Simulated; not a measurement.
Run report: GaSe, band-structure calculation

GaSe (slab, 4 atoms in the cell), computed with DFT PBE+D3(BJ), scalar-relativistic, plane waves, PAW, no spin polarisation.

The structure derives from a Materials Project entry. It belongs to a series of runs on one base structure; here: field of +0.35 V/A along the normal, atoms held. Figures and captions count atoms from 1; the log counts them from 0 in places.

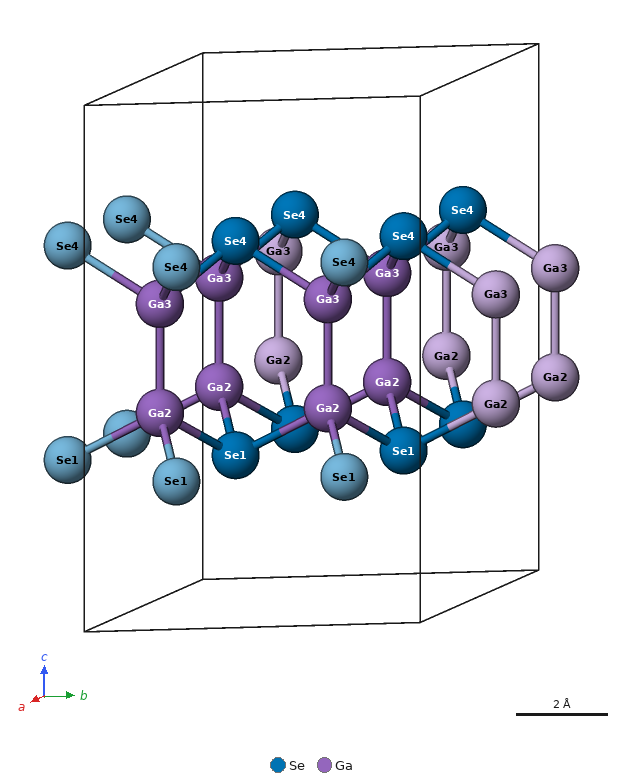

The structure (ball-and-stick view of the 2 × 2 repeat of the cell, with the vacuum cut short, seen slightly off an axis; neighbours outside the cell are drawn fainter; atoms are numbered from 1 in the order of the input). Near neighbours in the crystal (not all of them lie inside the picture): Se has 3 Ga at 2.48 Å; Ga has 1 Ga at 2.45 Å and 3 Se at 2.48 Å.

Key numbers

```tsv
quantity	value
outcome	converged
electrons treated	58
free energy	−18507.4705 eV
Fermi energy	−4.817 eV
gap on the k-point mesh	2.04 eV
gap on the band path	2.04 eV
largest force (length of the vector)	0.057 eV/Å
hardware	2 threads of Intel Xeon @ 2.50GHz (Skylake/Cascade Lake), 189 GiB of memory available, shared host
wall time	62 s (CPU time 2 min)
peak memory	0.76 GiB
```

Notes

Warnings of the run: the exchange-correlation potential is rough where the density is thin.

Input file
```yaml
crystal:
  lattice:
    - [3.7701327004, 0.0, 0.0]
    - [-1.8850663502, 3.2650306941, 0.0]
    - [0.0, 0.0, 35.5909627654]
  atoms:
    - { symbol: Se, position: [0.3333333333, 0.6666666667, 0.4324588079] }
    - { symbol: Ga, position: [0.6666666667, 0.3333333333, 0.4656594964] }
    - { symbol: Ga, position: [0.6666666667, 0.3333333333, 0.5343699537] }
    - { symbol: Se, position: [0.3333333333, 0.6666666667, 0.5675699562] }
  periodic: [true, true, false]
basis:
  ecutwfc: 420
kpoints:
  mp_grid: { grid: [12, 12, 1] }
  band_path:
    path:
      - [0, 0, 0]
      - [0.5, 0, 0]
      - [0.3333333333333, 0.3333333333333, 0]
      - [0, 0, 0]
    npoints: 8
hamiltonian:
  xc: pbe
  dispersion: d3bj
scf:
  occupations: { method: gaussian, width: 0.02 }
output:
  forces: true
  stress: true
  eigenvalues: true
  write_density: true
  write_potential: true
  elf: true
  volumetric_format: npy
efield:
  axis: 3
  amplitude: 0.35
```

Launched with:
```bash
dft run input.yaml --threads 2 --pin off --max-ram 5120MiB --backend cpu --events-out ev --progress --plain --runs-dir out
```

Log
```
Engine: dft, x86_64-unknown-linux-gnu
Pseudopotentials: kind: paw
Pseudopotential: Se, paw, valence charge 16, recommended cutoff 420 eV (normal), Se.paw
Pseudopotential: Ga, paw, valence charge 13, recommended cutoff 420 eV (normal), Ga.paw
Functional definition: PBE
  parameter kappa = 0.804
  parameter beta = 0.06672455060314922
  exchange = pbe_x(kappa = kappa, mu = beta*pi^2/3)
  correlation = pbe_c(beta = beta)
Crystal: 4 atoms, lattice volume = 438.110 Å³
Basis set: ecut = 420 eV, 8603 PW (Γ), exchange–correlation on 54×54×480 points (8 copies of the dense FFT grid, shifted against one another)
Bands: 35, of which v1, the nominal top of the filled ones, is band 29 counted from 1 (28 counted from 0)
Symmetry: 6 space group operations
k-points: 19 of 144 (time reversal used)
Non-local potential: Se, projectors of the file, l = 0: 2, l = 1: 2, l = 2: 3, l = 3: 1
Non-local potential: Ga, projectors of the file, l = 0: 2, l = 1: 2, l = 2: 3, l = 3: 1
PAW form: soft (Blöchl's): semilocal exchange-correlation on the pseudo side does not see the compensation charge
PAW one-centre angular grid: Se, 590 points (default); XC on 64 Gauss nodes
PAW one-centre angular grid: Ga, 590 points (default); XC on 64 Gauss nodes
Initial density: superposition of atomic densities (neutral atoms: chi_scale 0, normalization atom, screened)
Initial wavefunctions: pseudopotential atomic-orbital guess
Functional: x = pbe(κ = 0.804, μ = 0.2195149727645171), c = pbe(β = 0.06672455060314922)
iter 1 solved again at ethr=1.93e-3 eV; its pass at ethr=3.10e-3 eV (dr2=1.12e0 eV) is discarded
SCF iter   1: F=—  HF=-18507.724489 eV  |F-HF|=—  |Δ(HF+E_count)|=         —  Δρ=1.55e-2  dr2=1.13e0  ethr=1.93e-3  p=0.197 e·Å  V_vac-E_F(+/−)=7.54/3.74 eV  ⟨swp⟩=1.0  Hψ=4646  notcnv=0
efield: sawtooth ramp at fractional position 0.7781 (placed from the atoms, in the widest stretch of the axis that holds none; the zero of the levels goes with the place), width 0.4438; the density the first Hamiltonian is built on has a dipole p = 0.197 e·Å; `efield.dipole_correction` is off, so that where the cell repeats along the axis the dipole's images put a field D = 8.13e-2 V/Å through it; the planar-averaged density in the ramp window peaks in size at 7.2e-4 e/Å³
preconditioner: auto → Resta (q_TF=auto, 1.948 Å⁻¹)  ε∞=1.6  [insulator: Δε(μ)=2.126 eV  Ē_g=14.157 eV  σ=0.020 eV  W_gap=1.00  n_scr=40 (ndim 8)  ℏωp=10.9 eV  f_vac=0.757  D(μ)=0.00/eV (n_scr^D=0)  ε∞_Penn≈1.6  vacuum switching on, ρ_ref=1.5e-2 e/Å³]
SCF iter   2: F=—  HF=-18507.505723 eV  |F-HF|=—  |Δ(HF+E_count)|=   2.19e-1  Δρ=7.90e-3  dr2=3.03e-1  ethr=1.93e-3  p=0.145 e·Å  V_vac-E_F(+/−)=7.48/2.92 eV  ⟨swp⟩=4.1  Hψ=1626  notcnv=0  defer=11
SCF iter   3: F=—  HF=-18507.517901 eV  |F-HF|=—  |Δ(HF+E_count)|=   1.22e-2  Δρ=4.24e-3  dr2=4.14e-1  ethr=5.23e-4  p=0.223 e·Å  V_vac-E_F(+/−)=6.41/3.01 eV  ⟨swp⟩=3.9  Hψ=1336  notcnv=0  defer=26
SCF iter   4: F=—  HF=-18507.484979 eV  |F-HF|=—  |Δ(HF+E_count)|=   3.29e-2  Δρ=2.00e-3  dr2=1.37e-1  ethr=5.23e-4  p=0.126 e·Å  V_vac-E_F(+/−)=7.13/2.29 eV  ⟨swp⟩=4.1  Hψ=1088  notcnv=0  defer=27
SCF iter   5: F=—  HF=-18507.469916 eV  |F-HF|=—  |Δ(HF+E_count)|=   1.51e-2  Δρ=8.77e-4  dr2=2.47e-3  ethr=2.36e-4  p=0.161 e·Å  V_vac-E_F(+/−)=6.88/2.56 eV  ⟨swp⟩=3.5  Hψ=1115  notcnv=0  defer=27
SCF iter   6: F=—  HF=-18507.470349 eV  |F-HF|=—  |Δ(HF+E_count)|=   4.33e-4  Δρ=3.46e-4  dr2=3.14e-4  ethr=4.26e-6  p=0.161 e·Å  V_vac-E_F(+/−)=6.85/2.54 eV  ⟨swp⟩=3.3  Hψ=1483  notcnv=0  defer=27
SCF iter   7: F=—  HF=-18507.470452 eV  |F-HF|=—  |Δ(HF+E_count)|=   1.03e-4  Δρ=9.19e-5  dr2=2.45e-5  ethr=5.41e-7  p=0.161 e·Å  V_vac-E_F(+/−)=6.85/2.54 eV  ⟨swp⟩=2.8  Hψ=1219  notcnv=0  defer=27
SCF iter   8: F=—  HF=-18507.470494 eV  |F-HF|=—  |Δ(HF+E_count)|=   4.16e-5  Δρ=3.11e-5  dr2=4.19e-6  ethr=4.22e-8  p=0.162 e·Å  V_vac-E_F(+/−)=6.85/2.54 eV  ⟨swp⟩=3.1  Hψ=1248  notcnv=0  defer=27
SCF iter   9: F=—  HF=-18507.470498 eV  |F-HF|=—  |Δ(HF+E_count)|=   4.18e-6  Δρ=8.15e-6  dr2=2.72e-7  ethr=7.23e-9  p=0.162 e·Å  V_vac-E_F(+/−)=6.85/2.54 eV  ⟨swp⟩=2.7  Hψ=1112  notcnv=0  defer=27
SCF iter  10: F=-18507.470498 eV  HF=-18507.470498 eV  |F-HF|=1.96e-8  |Δ(HF+E_count)|=   4.22e-7  Δρ=3.01e-6  dr2=3.22e-8  ethr=1.72e-10  p=0.162 e·Å  V_vac-E_F(+/−)=6.85/2.54 eV  ⟨swp⟩=23.6  Hψ=6568  notcnv=0
SCF 1 converged in 10 iterations: F = -18507.470498 eV  dr2 = 3.22e-8
  Residual-converged pass: ⟨swp⟩=1.0  Hψ=741  notcnv=0  max |occ|·‖R‖ = 7.0e-9 eV (tolerance 1.0e-8 eV)  dr2=3.22e-8  dr2_onsite=3.80e-8  max |Δocc| = 0.0e0
  greatest PAW one-centre occupation: 1.000 electrons in one spin orbital (limit 2), on the Se atom at site 3 (counted from 0), in its partial waves of l = 2
```

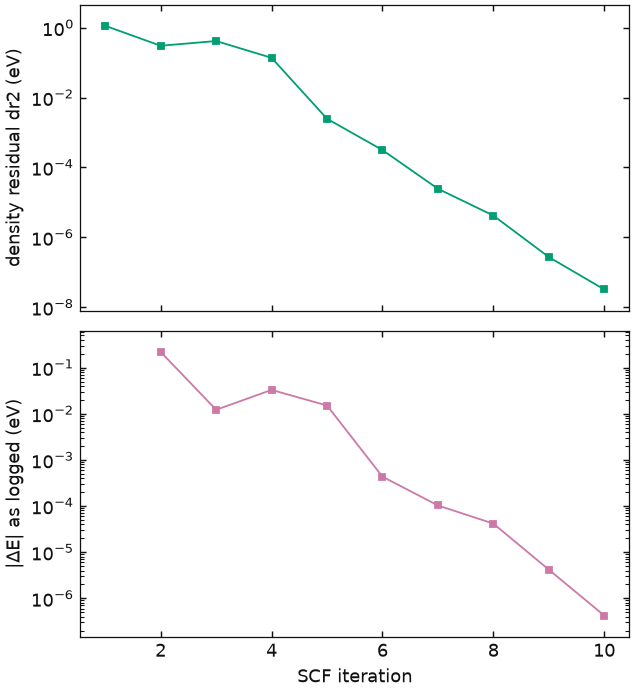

Convergence of the self-consistent field: density residual dr2 and size of the energy change against the SCF iteration. The residual falls almost steadily, with no more than small rises.

```
NSCF: frozen V_eff on 25 k-points
efield: sawtooth ramp at fractional position 0.7781 (kept from the solve that this one continues, or follows in the run), width 0.4438; the density the first Hamiltonian is built on has a dipole p = 0.162 e·Å; `efield.dipole_correction` is off, so that where the cell repeats along the axis the dipole's images put a field D = 6.68e-2 V/Å through it; the planar-averaged density in the ramp window peaks in size at 1.2e-5 e/Å³
WARN: The output density's exchange-correlation potential varies sharply where the density is thin. Do not read a vacuum level from v_tot or v_xc, or from such a field of the output density. On a cell that repeats whose density bears no net charge and no dipole along the vacuum's axis use v_es (v_loc + v_h of the components); under efield.dipole_correction with no amplitude use v_es + v_field, which holds any external_charges[].barrier, or the levels of the report's work_function block, which leave it out; under a non-zero efield.amplitude the vacuum is tilted and has no level; on a cell that repeats and bears such a dipole with no correction it is tilted too, and efield.dipole_correction with no amplitude gives each side of its ramp a level where efield: is served; in a cell that repeats whose density bears a net charge (total_charge, or a fill off its count) it is curved and has none; of a slab under crystal.periodic whose density bears no net charge use v_es, which has a level on each side, short of where the two are joined; of another it falls or rises all the way out and has none; of a slab beside external_charges read slab_vacuum_level instead, which it has where they leave it neutral. The grid or the basis barely resolves most such structure, and the values can differ between equally converged runs; as a rule a tighter scf.convergence.dr2_threshold does not remove it. Where the density itself ripples (under the LDA too) a higher basis.ecutwfc lessens it. The files hold the spikes' plane waves up to the density's cutoff. Files: v_tot_of_output_density and the like, and their columns of v_z.tsv (output.write_potential); v_xc_of_output_density and the like, and their columns of v_comp_z.tsv (output.write_potential_components). Measured: with its Gaussian average of σ = 0.25 Å subtracted twice, the exchange-correlation potential is over 0.1 eV at 1 of the grid points where the equally averaged density (valence and model cores) is under 1e-3 e/Å³, and 0.137 eV at the most among them, at an averaged density of 5.5e-9 e/Å³. See output.write_potential in the manual, Limitations
SCF converged after 10 iterations
Free energy (F): -18507.470498 eV
Harris-Foulkes:  -18507.470498 eV  (|F-HF|=1.96e-8)
Internal energy: -18507.470498 eV  (E = F + TS)
E sigma→0 (E₀):  -18507.470498 eV
Fermi energy:    -4.817086 eV
Dipole field:    D = 0.066788 V/Å  (p = 0.161704 e·Å, saw-weighted)
Work function:   not extracted (applied field tilts the vacuum); planar V_es + V_field profile in the machine report
Levels:          The Fermi level and band energies are counted from a zero that moves with the ramp; work functions are not
--- Per-component energies (eV) ---
  E_band       = -1647.660971
  E_kinetic    = 467.296635
  E_local      = -171874.218737  (includes V_loc(G=0)·N_el)
  E_nonlocal   = -342.246832
  E_hartree    = 85398.456242
  E_xc         = -346.004579
  E_vxc        = -311.401714  (∫ρ·V_xc dr)
  E_paw        = -7799.908263  (= ΣΔE_a)
  E_vpaw       = -383.954376  (= ΣTr[D̂ρ^β])
  E_aug_tail   = -0.001385  (compensation charges beyond the density's cutoff)
  E_efield     = -0.056596  (sawtooth field / dipole correction)
  E_vefield    = -0.056485  (∫n·V_field dr)
  E_ewald      = 75990.096456
  E_disp       = -0.883440  (pairwise vdW)
  E_smearing   = -0.000000  (= −TS)
  E_closure    = -0.000000  (closes the sum)
  Σ components = -18507.470498   (vs F -18507.470498, Δ=0.00e0)
--- Forces (eV/Å), atoms counted from 1 ---
  atom   1  Se    -0.00000000     0.00000000    -0.05685027
  atom   2  Ga     0.00000000    -0.00000000     0.05093717
  atom   3  Ga     0.00000000    -0.00000000     0.05506915
  atom   4  Se    -0.00000000     0.00000000    -0.04917215
  max |Σ_I F_I| component: 1.61e-5 eV/Å
--- 2D stress c σ (N/m, compression-positive) ---
        0.036017      -0.000000       0.000000
        0.000000       0.036017       0.000000
        0.000000       0.000000       0.000000
  P = ½ c Tr σ = 0.0360 N/m
--- Band table (eV; the first three rows and the last of 19) ---
  k-point 0: bands = ["-52.7754", "-52.7754", "-52.7341", "-52.7341", "-52.7193", "-52.6767", "-52.6767", "-52.6362", "-52.6362", "-52.6217", "-20.1744", "-20.0629", "-20.0629", "-20.0103", "-20.0103", "-19.9627", "-19.9627", "-19.8300", "-19.8300", "-19.8273", "-19.1194", "-18.8747", "-11.8978", "-9.1921", "-6.3843", "-6.3843", "-6.2101", "-6.2101", "-5.9445", "-3.7949", "-2.8074", "-1.6439", "-1.0283", "-1.0283", "-0.8064"]
  k-point 1: bands = ["-52.7754", "-52.7754", "-52.7342", "-52.7342", "-52.7193", "-52.6767", "-52.6766", "-52.6362", "-52.6362", "-52.6217", "-20.1751", "-20.0816", "-20.0614", "-20.0168", "-20.0092", "-19.9781", "-19.9598", "-19.8521", "-19.8305", "-19.7966", "-19.0393", "-18.8017", "-11.8608", "-9.1990", "-6.9555", "-6.7515", "-6.5014", "-6.3165", "-5.8627", "-3.3192", "-2.3691", "-1.5699", "-1.3343", "-0.8983", "-0.6985"]
  k-point 2: bands = ["-52.7754", "-52.7752", "-52.7342", "-52.7342", "-52.7192", "-52.6767", "-52.6765", "-52.6362", "-52.6362", "-52.6216", "-20.1817", "-20.1178", "-20.0580", "-20.0469", "-20.0054", "-19.9973", "-19.9520", "-19.8640", "-19.8318", "-19.7680", "-18.8198", "-18.5981", "-11.7807", "-9.3382", "-7.9272", "-7.5856", "-6.7908", "-6.5807", "-5.8550", "-2.7384", "-2.4393", "-1.2963", "-1.0324", "-0.6291", "-0.5273"]
  k-point 18: bands = ["-52.7750", "-52.7749", "-52.7343", "-52.7343", "-52.7189", "-52.6763", "-52.6762", "-52.6363", "-52.6363", "-52.6213", "-20.2672", "-20.1632", "-20.1376", "-20.0662", "-20.0004", "-19.9956", "-19.9280", "-19.8598", "-19.8540", "-19.7141", "-17.5376", "-17.3966", "-12.3508", "-11.3269", "-9.6355", "-9.2247", "-7.9235", "-7.3700", "-7.2068", "-3.2380", "-2.4735", "-1.1441", "-0.3075", "0.9661", "2.1725"]
```

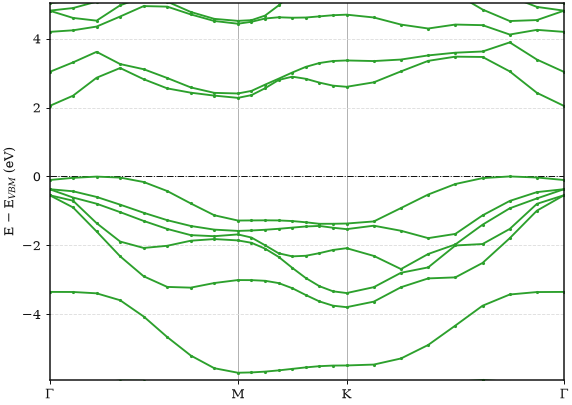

Band structure along Γ–M–K–Γ, with energies from the valence-band top. There is a gap of 2.04 eV on this path, indirect, from between K and Γ to Γ.

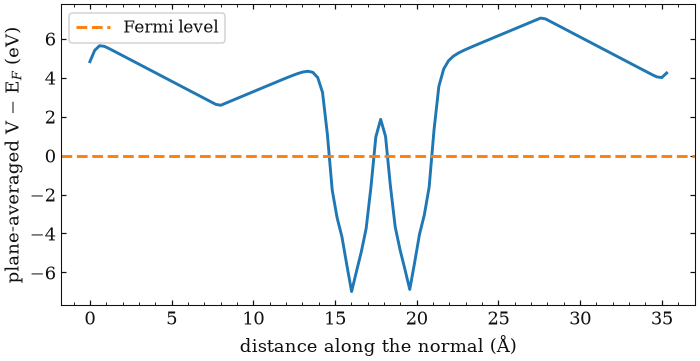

Plane average of the electrostatic potential energy of an electron across the cell, from the Fermi level.

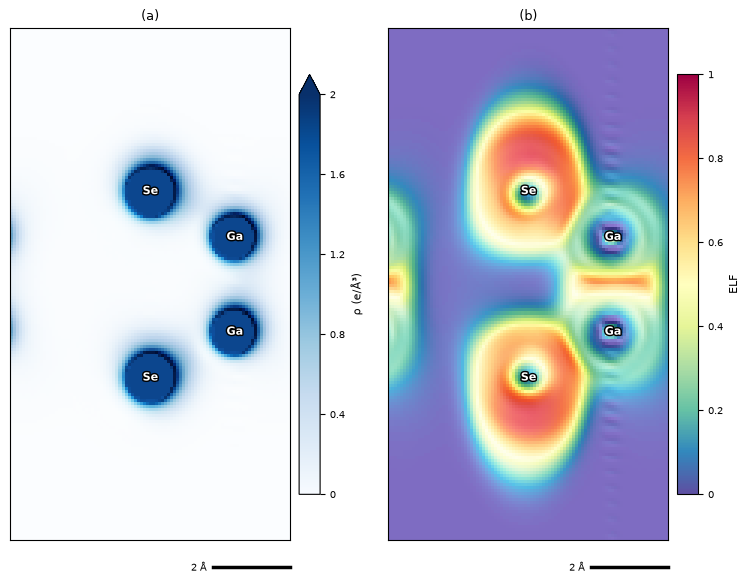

(a) valence pseudo-density; (b) electron localisation function on the (110) plane of the calculation cell, a cut from vacuum to vacuum. The section cuts through Se and Ga sites. Ga–Ga (2.45 Å): ρ at the midpoint is about 0.45 e/Å³; the ELF peaks at about 0.70 between the atoms. Ga–Se (2.48 Å): ρ is about 0.48 e/Å³ halfway; the ELF is about 0.70 at the midpoint. The density dies away to nearly zero in the vacuum. The fields are those of the smooth PAW valence density.

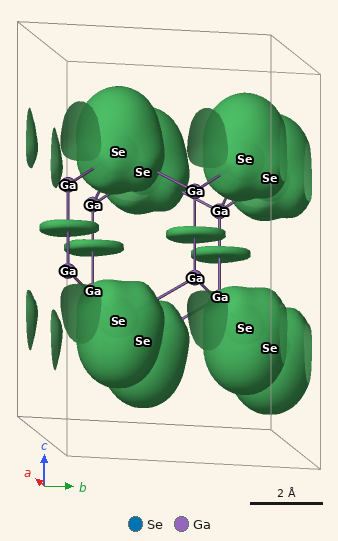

Isosurface of the ELF at 0.65 (green), seen at an oblique angle. Only the valence region is drawn (cores and ρ < 0.01 e/Å³ removed). Sticks mark near contacts. Counts are for one cell; the picture repeats the cell along the surface.  Values along the shortest contacts: Ga–Ga (2.45 Å): the ELF peaks at about 0.70 between the atoms. Ga–Se (2.48 Å): the ELF is about 0.70 at the midpoint.
